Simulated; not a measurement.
## Geometry relaxation, with input and output: C20Cl (part 3 of 3)

Continued. System: C20Cl (slab, 21 atoms in the cell). Method: DFT PBE, scalar-relativistic, plane waves, PAW, PAW set soft_1, no spin polarisation; cutoff 420 eV, 4×3×1 k-mesh, Gaussian smearing of 0.1 eV. The structure derives from a Materials Project entry. The input holds or restrains some coordinates.

Geometry of the input (Å; fractional positions):
```
8.5437  0.0000  0.0000
-2.1359  8.6111  0.0000
0.0000  0.0000  20.2788
C  0.0782  0.9795  0.1973
C  0.5782  0.9795  0.1973
C  0.4115  0.9795  0.1973
C  0.9115  0.9795  0.1973
C  0.3231  0.9590  0.2574
C  0.8231  0.9590  0.2574
C  0.1564  0.9590  0.2574
C  0.6564  0.9590  0.2574
C  0.0669  0.9384  0.3175
C  0.5669  0.9384  0.3175
C  0.4023  0.9384  0.3175
C  0.9023  0.9384  0.3175
C  0.3111  0.9177  0.3779
C  0.8111  0.9177  0.3779
C  0.1477  0.9177  0.3779
C  0.6477  0.9177  0.3779
C  0.0474  0.8988  0.4329
C  0.5474  0.8988  0.4329
C  0.4020  0.8988  0.4329
C  0.9020  0.8988  0.4329
Cl 0.2974  1.6488  0.3878
```

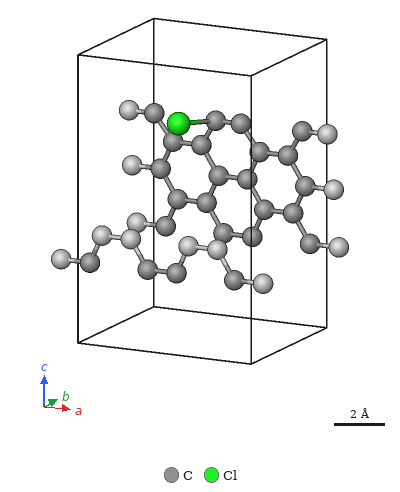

*The geometry at step 7 of the log (ball-and-stick view of the cell of the calculation, with the vacuum cut short, seen slightly off an axis; neighbours outside the cell are drawn fainter).*

### Trajectory as extended XYZ, continued
```
21
Lattice="8.5437 0.0000 0.0000 -2.1359 8.6111 0.0000 0.0000 0.0000 20.2788" Properties=species:S:1:pos:R:3:forces:R:3 step=2 energy=-6077.82952
C    -1.4239    8.4345    4.0000   -6.3656  -0.2023   1.3033
C     2.8479    8.4345    4.0000   -6.7224  -0.1722   1.1120
C     1.4239    8.4345    4.0000    6.7108  -0.1633   1.1326
C     5.6958    8.4345    4.0000    6.3423  -0.1699   1.3207
C     0.7120    8.2579    5.2205   -0.1771   0.1740  -0.9028
C     4.9838    8.2579    5.2205   -0.1363   0.1663  -1.2959
C    -0.7120    8.2579    5.2205    0.1615   0.1641  -1.2484
C     3.5599    8.2579    5.2205    0.1228   0.0903  -0.8910
C    -1.4327    8.0805    6.4391    0.0689   0.0035   0.0109
C     2.8391    8.0805    6.4391   -0.1172   0.0088  -0.3608
C     1.4327    8.0805    6.4391    0.0526   0.5756  -0.4305
C     5.7046    8.0805    6.4391    0.0096   0.0010   0.0117
C     0.6980    7.9021    7.6634   -0.3144   0.3044  -0.8783
C     4.9698    7.9021    7.6634    0.2956   0.0334   0.0542
C    -0.6980    7.9021    7.6634   -0.4548   0.3743   0.0813
C     3.5739    7.9021    7.6634   -0.3698   0.2506   0.6635
C    -1.5150    7.7396    8.7788    0.1547   0.0898  -0.1380
C     2.7568    7.7396    8.7788    1.4019   0.5078  -0.3686
C     1.5150    7.7396    8.7788   -0.2577  -0.3206   0.6041
C     5.7869    7.7396    8.7788   -0.1149  -0.0026  -0.0804
Cl   -0.9811   14.1979    7.9697   -0.2905  -1.7127   0.3012
21
Lattice="8.5437 0.0000 0.0000 -2.1359 8.6111 0.0000 0.0000 0.0000 20.2788" Properties=species:S:1:pos:R:3:forces:R:3 step=3 energy=-6077.90893
C    -1.4239    8.4345    4.0000   -6.4111  -0.2007   1.2554
C     2.8479    8.4345    4.0000   -6.7472  -0.1663   1.0771
C     1.4239    8.4345    4.0000    6.7041  -0.1534   1.1328
C     5.6958    8.4345    4.0000    6.3598  -0.1646   1.3168
C     0.7120    8.2579    5.2205   -0.2513   0.1639  -1.0035
C     4.9838    8.2579    5.2205   -0.1435   0.1659  -1.3210
C    -0.7120    8.2579    5.2205    0.1992   0.1592  -1.1814
C     3.5599    8.2579    5.2205    0.0958   0.0742  -0.8105
C    -1.4327    8.0805    6.4391    0.0727   0.0004  -0.0243
C     2.8391    8.0805    6.4391   -0.0760  -0.0340  -0.4532
C     1.4327    8.0805    6.4391   -0.0200   0.4450  -0.2366
C     5.7046    8.0805    6.4391    0.0168  -0.0046   0.0449
C     0.6980    7.9021    7.6634   -0.4328   0.7134  -1.0755
C     4.9698    7.9021    7.6634    0.3204   0.0512   0.0534
C    -0.6980    7.9021    7.6634   -0.2380   0.3496   0.0644
C     3.5739    7.9021    7.6634   -0.4703   0.2922   0.7651
C    -1.5150    7.7396    8.7788    0.0799   0.0759  -0.1103
C     2.7568    7.7396    8.7788    1.9821   0.5048  -0.4425
C     1.5150    7.7396    8.7788   -0.7576  -0.7492   0.4918
C     5.7869    7.7396    8.7788   -0.0757   0.0011  -0.0623
Cl   -0.9811   14.1979    8.1628   -0.2070  -1.5237   0.5207
21
Lattice="8.5437 0.0000 0.0000 -2.1359 8.6111 0.0000 0.0000 0.0000 20.2788" Properties=species:S:1:pos:R:3:forces:R:3 step=4 energy=-6078.02960
C    -1.4239    8.4345    4.0000   -6.4821  -0.1990   1.2030
C     2.8479    8.4345    4.0000   -6.7848  -0.1668   1.0436
C     1.4239    8.4345    4.0000    6.7223  -0.1392   1.1265
C     5.6958    8.4345    4.0000    6.4113  -0.1570   1.2976
C     0.7120    8.2579    5.2205   -0.3208   0.1543  -1.0835
C     4.9838    8.2579    5.2205   -0.1664   0.1621  -1.3177
C    -0.7120    8.2579    5.2205    0.2492   0.1571  -1.1133
C     3.5599    8.2579    5.2205    0.0870   0.0657  -0.7568
C    -1.4327    8.0805    6.4391    0.0624  -0.0039  -0.0543
C     2.8391    8.0805    6.4391   -0.0328  -0.0727  -0.5196
C     1.4327    8.0805    6.4391   -0.0815   0.3383  -0.0744
C     5.7046    8.0805    6.4391    0.0282  -0.0108   0.0649
C     0.6980    7.9021    7.6634   -0.5080   1.0288  -1.2267
C     4.9698    7.9021    7.6634    0.3107   0.0718   0.0520
C    -0.6980    7.9021    7.6634   -0.0182   0.3024   0.0459
C     3.5739    7.9021    7.6634   -0.5486   0.3261   0.8050
C    -1.5150    7.7396    8.7788   -0.0144   0.0577  -0.0817
C     2.7568    7.7396    8.7788    2.5096   0.4859  -0.4673
C     1.5150    7.7396    8.7788   -1.2592  -1.1973   0.3902
C     5.7869    7.7396    8.7788   -0.0229   0.0036  -0.0327
Cl   -0.9811   14.1979    8.3578   -0.1403  -1.2056   0.7065
21
Lattice="8.5437 0.0000 0.0000 -2.1359 8.6111 0.0000 0.0000 0.0000 20.2788" Properties=species:S:1:pos:R:3:forces:R:3 step=5 energy=-6078.17847
C    -1.4239    8.4345    4.0000   -6.5598  -0.1974   1.1574
C     2.8479    8.4345    4.0000   -6.8310  -0.1723   1.0188
C     1.4239    8.4345    4.0000    6.7534  -0.1224   1.1129
C     5.6958    8.4345    4.0000    6.4776  -0.1494   1.2687
C     0.7120    8.2579    5.2205   -0.3694   0.1459  -1.1362
C     4.9838    8.2579    5.2205   -0.1983   0.1567  -1.2958
C    -0.7120    8.2579    5.2205    0.2980   0.1576  -1.0561
C     3.5599    8.2579    5.2205    0.0971   0.0653  -0.7309
C    -1.4327    8.0805    6.4391    0.0486  -0.0086  -0.0773
C     2.8391    8.0805    6.4391    0.0049  -0.1052  -0.5597
C     1.4327    8.0805    6.4391   -0.1281   0.2629   0.0368
C     5.7046    8.0805    6.4391    0.0379  -0.0168   0.0705
C     0.6980    7.9021    7.6634   -0.5320   1.1987  -1.3050
C     4.9698    7.9021    7.6634    0.2694   0.0926   0.0511
C    -0.6980    7.9021    7.6634    0.1648   0.2430   0.0349
C     3.5739    7.9021    7.6634   -0.5943   0.3431   0.7889
C    -1.5150    7.7396    8.7788   -0.1019   0.0376  -0.0559
C     2.7568    7.7396    8.7788    2.9287   0.4614  -0.4523
C     1.5150    7.7396    8.7788   -1.7019  -1.5985   0.3343
C     5.7869    7.7396    8.7788    0.0379   0.0041  -0.0020
Cl   -0.9811   14.1979    8.5528   -0.1005  -0.7972   0.8035
21
Lattice="8.5437 0.0000 0.0000 -2.1359 8.6111 0.0000 0.0000 0.0000 20.2788" Properties=species:S:1:pos:R:3:forces:R:3 step=7 energy=-6078.47926
C    -1.4239    8.4345    4.0000   -6.6864  -0.1942   1.1013
C     2.8479    8.4345    4.0000   -6.9134  -0.1862   0.9983
C     1.4239    8.4345    4.0000    6.8247  -0.0945   1.0842
C     5.6958    8.4345    4.0000    6.6079  -0.1388   1.2116
C     0.7120    8.2579    5.2205   -0.4095   0.1359  -1.1692
C     4.9838    8.2579    5.2205   -0.2604   0.1465  -1.2281
C    -0.7120    8.2579    5.2205    0.3649   0.1618  -0.9911
C     3.5599    8.2579    5.2205    0.1436   0.0785  -0.7418
C    -1.4327    8.0805    6.4391    0.0168  -0.0160  -0.1015
C     2.8391    8.0805    6.4391    0.0543  -0.1501  -0.5736
C     1.4327    8.0805    6.4391   -0.1641   0.1836   0.1192
C     5.7046    8.0805    6.4391    0.0495  -0.0255   0.0505
C     0.6980    7.9021    7.6634   -0.4561   1.1355  -1.2097
C     4.9698    7.9021    7.6634    0.1605   0.1290   0.0516
C    -0.6980    7.9021    7.6634    0.3687   0.1333   0.0391
C     3.5739    7.9021    7.6634   -0.6139   0.3276   0.6527
C    -1.5150    7.7396    8.7788   -0.2191  -0.0002  -0.0268
C     2.7568    7.7396    8.7788    3.3418   0.4046  -0.3535
C     1.5150    7.7396    8.7788   -2.2539  -2.1107   0.3733
C     5.7869    7.7396    8.7788    0.1353  -0.0007   0.0493
Cl   -0.9811   14.1979    8.9428   -0.0846   0.0817   0.6692
21
Lattice="8.5437 0.0000 0.0000 -2.1359 8.6111 0.0000 0.0000 0.0000 20.2788" Properties=species:S:1:pos:R:3:forces:R:3 step=8 energy=-6078.59358
C    -1.4239    8.4345    4.0000   -6.7337  -0.1915   1.0905
C     2.8479    8.4345    4.0000   -6.9442  -0.1922   1.0022
C     1.4239    8.4345    4.0000    6.8559  -0.0850   1.0746
C     5.6958    8.4345    4.0000    6.6639  -0.1381   1.1897
C     0.7120    8.2579    5.2205   -0.4114   0.1334  -1.1617
C     4.9838    8.2579    5.2205   -0.2859   0.1431  -1.1960
C    -0.7120    8.2579    5.2205    0.3843   0.1632  -0.9796
C     3.5599    8.2579    5.2205    0.1725   0.0873  -0.7678
C    -1.4327    8.0805    6.4391    0.0044  -0.0198  -0.1025
C     2.8391    8.0805    6.4391    0.0625  -0.1633  -0.5558
C     1.4327    8.0805    6.4391   -0.1561   0.1602   0.1140
C     5.7046    8.0805    6.4391    0.0525  -0.0291   0.0333
C     0.6980    7.9021    7.6634   -0.3858   0.9764  -1.0614
C     4.9698    7.9021    7.6634    0.1147   0.1423   0.0536
C    -0.6980    7.9021    7.6634    0.3922   0.0939   0.0501
C     3.5739    7.9021    7.6634   -0.6006   0.3013   0.5622
C    -1.5150    7.7396    8.7788   -0.2420  -0.0175  -0.0268
C     2.7568    7.7396    8.7788    3.3394   0.3667  -0.2901
C     1.5150    7.7396    8.7788   -2.3469  -2.1912   0.4490
C     5.7869    7.7396    8.7788    0.1641  -0.0048   0.0656
Cl   -0.9811   14.1979    9.1428   -0.0903   0.4583   0.4637
21
Lattice="8.5437 0.0000 0.0000 -2.1359 8.6111 0.0000 0.0000 0.0000 20.2788" Properties=species:S:1:pos:R:3:forces:R:3 step=9 energy=-6078.66157
C    -1.4239    8.4345    4.0000   -6.7704  -0.1890   1.0892
C     2.8479    8.4345    4.0000   -6.9672  -0.1956   1.0134
C     1.4239    8.4345    4.0000    6.8790  -0.0791   1.0686
C     5.6958    8.4345    4.0000    6.7111  -0.1390   1.1728
C     0.7120    8.2579    5.2205   -0.4046   0.1320  -1.1486
C     4.9838    8.2579    5.2205   -0.3042   0.1413  -1.1677
C    -0.7120    8.2579    5.2205    0.3953   0.1645  -0.9819
C     3.5599    8.2579    5.2205    0.2021   0.0969  -0.8007
C    -1.4327    8.0805    6.4391   -0.0085  -0.0218  -0.0995
C     2.8391    8.0805    6.4391    0.0600  -0.1691  -0.5265
C     1.4327    8.0805    6.4391   -0.1349   0.1393   0.0915
C     5.7046    8.0805    6.4391    0.0514  -0.0309   0.0135
C     0.6980    7.9021    7.6634   -0.3121   0.7922  -0.8806
C     4.9698    7.9021    7.6634    0.0844   0.1518   0.0572
C    -0.6980    7.9021    7.6634    0.3784   0.0691   0.0645
C     3.5739    7.9021    7.6634   -0.5742   0.2675   0.4721
C    -1.5150    7.7396    8.7788   -0.2502  -0.0321  -0.0339
C     2.7568    7.7396    8.7788    3.2193   0.3203  -0.2281
C     1.5150    7.7396    8.7788   -2.3301  -2.1519   0.5374
C     5.7869    7.7396    8.7788    0.1744  -0.0083   0.0787
Cl   -0.9811   14.1979    9.3428   -0.0931   0.7383   0.2138
21
Lattice="8.5437 0.0000 0.0000 -2.1359 8.6111 0.0000 0.0000 0.0000 20.2788" Properties=species:S:1:pos:R:3:forces:R:3 step=10 energy=-6078.67909
C    -1.4239    8.4345    4.0000   -6.7934  -0.1862   1.0908
C     2.8479    8.4345    4.0000   -6.9778  -0.1968   1.0258
C     1.4239    8.4345    4.0000    6.8899  -0.0776   1.0639
C     5.6958    8.4345    4.0000    6.7442  -0.1398   1.1603
C     0.7120    8.2579    5.2205   -0.3976   0.1313  -1.1370
C     4.9838    8.2579    5.2205   -0.3150   0.1405  -1.1467
C    -0.7120    8.2579    5.2205    0.4001   0.1656  -0.9902
C     3.5599    8.2579    5.2205    0.2252   0.1046  -0.8311
C    -1.4327    8.0805    6.4391   -0.0182  -0.0228  -0.0946
C     2.8391    8.0805    6.4391    0.0544  -0.1691  -0.4952
C     1.4327    8.0805    6.4391   -0.1125   0.1215   0.0686
C     5.7046    8.0805    6.4391    0.0483  -0.0310  -0.0042
C     0.6980    7.9021    7.6634   -0.2572   0.6436  -0.7258
C     4.9698    7.9021    7.6634    0.0746   0.1558   0.0641
C    -0.6980    7.9021    7.6634    0.3515   0.0562   0.0759
C     3.5739    7.9021    7.6634   -0.5506   0.2352   0.4046
C    -1.5150    7.7396    8.7788   -0.2545  -0.0414  -0.0481
C     2.7568    7.7396    8.7788    3.0522   0.2741  -0.1751
C     1.5150    7.7396    8.7788   -2.2412  -2.0493   0.6025
C     5.7869    7.7396    8.7788    0.1661  -0.0105   0.0907
Cl   -0.9811   14.1979    9.5092   -0.0892   0.8960  -0.0008
21
Lattice="8.5437 0.0000 0.0000 -2.1359 8.6111 0.0000 0.0000 0.0000 20.2788" Properties=species:S:1:pos:R:3:forces:R:3 step=11 energy=-6078.67909
C    -1.4239    8.4345    4.0000   -6.7937  -0.1862   1.0911
C     2.8479    8.4345    4.0000   -6.9780  -0.1968   1.0260
C     1.4239    8.4345    4.0000    6.8898  -0.0774   1.0643
C     5.6958    8.4345    4.0000    6.7444  -0.1400   1.1606
C     0.7120    8.2579    5.2205   -0.3975   0.1314  -1.1373
C     4.9838    8.2579    5.2205   -0.3153   0.1406  -1.1472
C    -0.7120    8.2579    5.2205    0.4002   0.1656  -0.9901
C     3.5599    8.2579    5.2205    0.2256   0.1046  -0.8312
C    -1.4327    8.0805    6.4391   -0.0176  -0.0227  -0.0946
C     2.8391    8.0805    6.4391    0.0545  -0.1691  -0.4951
C     1.4327    8.0805    6.4391   -0.1127   0.1216   0.0688
C     5.7046    8.0805    6.4391    0.0482  -0.0309  -0.0041
C     0.6980    7.9021    7.6634   -0.2571   0.6436  -0.7258
C     4.9698    7.9021    7.6634    0.0740   0.1558   0.0643
C    -0.6980    7.9021    7.6634    0.3512   0.0562   0.0760
C     3.5739    7.9021    7.6634   -0.5509   0.2353   0.4048
C    -1.5150    7.7396    8.7788   -0.2541  -0.0414  -0.0479
C     2.7568    7.7396    8.7788    3.0517   0.2738  -0.1746
C     1.5150    7.7396    8.7788   -2.2400  -2.0500   0.6025
C     5.7869    7.7396    8.7788    0.1666  -0.0105   0.0905
Cl   -0.9811   14.1979    9.5092   -0.0893   0.8966  -0.0010
```

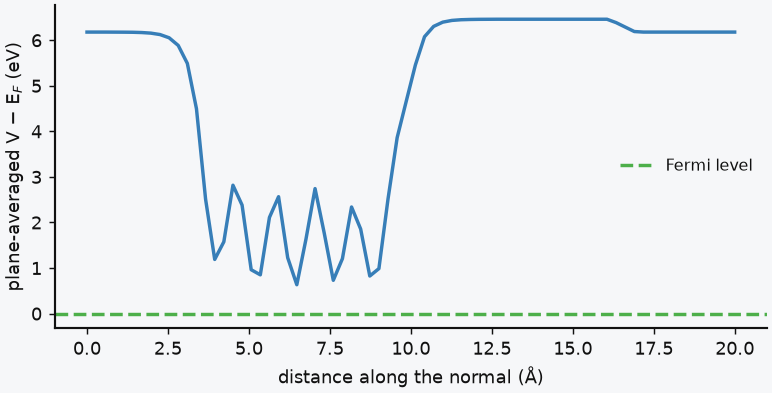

*Plane average of the electrostatic potential energy of an electron across the cell, from the Fermi level.*

The vacuum level lies 6.46 eV above the Fermi level on the upper side and 6.18 eV on the lower.

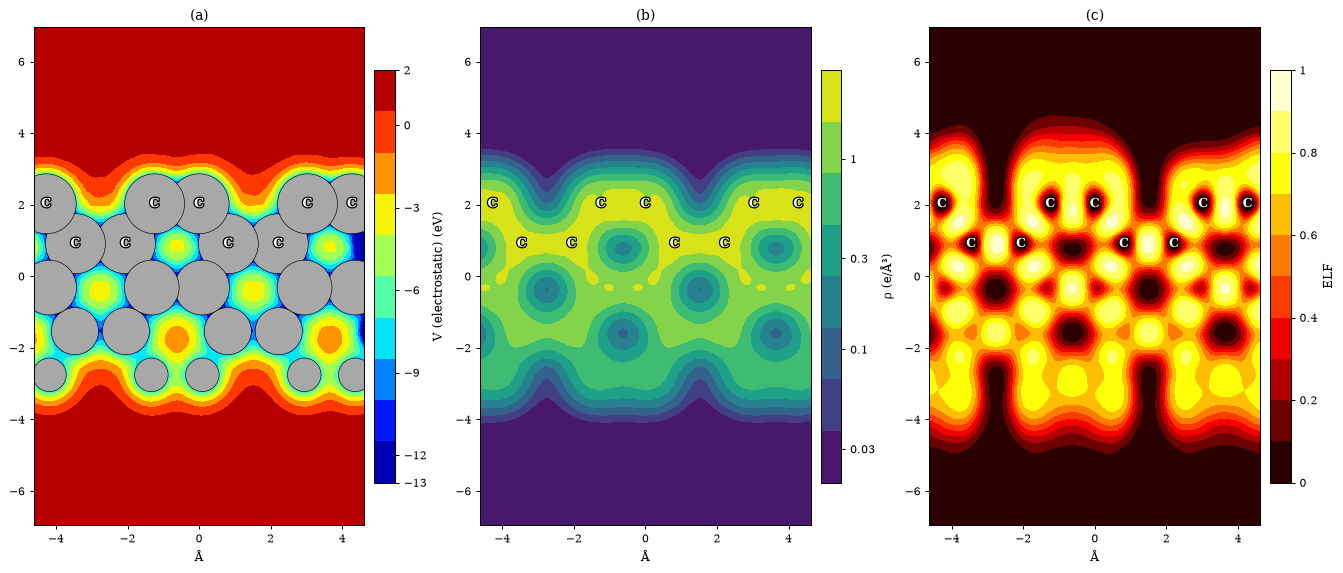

*(a) electrostatic potential energy of an electron; (b) valence pseudo-density; (c) electron localisation function on the (010) plane of the calculation cell, a cut from vacuum to vacuum. Grey discs, where drawn, cover atomic cores.*

Atoms in the plane: C. C–C (1.24 Å): ρ at the midpoint is about 2.9 e/Å³, a local maximum along the line; the ELF peaks at about 0.90 between the atoms (inside overlapping PAW spheres, so only a guide); a double or triple bond. The density dies away to nearly zero in the vacuum. In a PAW calculation such maps are meaningful between the atoms, not at the nuclei.

### Summary

- outcome: converged under the restraints of the input
- electrons treated: 87
- free energy: −6078.6791 eV
- work function, top face: 6.46 eV
- work function, bottom face: 6.18 eV
- Fermi energy: −4.600 eV
- gap on the k-point mesh: none (metallic)
- final volume: 1491.91 Å³
- work function (upper face): 6.46 eV
- largest force (length of the vector) at the end, held atoms and coordinates included: 7.056 eV/Å
- wall time: 3.7 min (CPU time 15 min)
- peak memory: 2.4 GiB

### Notes

The program warns: the exchange-correlation potential is rough where the density is thin. The cell holds an odd number of electrons but the run has no spin polarisation.

Hardware: 4 threads of Arm Neoverse V2. The host was shared, and the program was a development build.
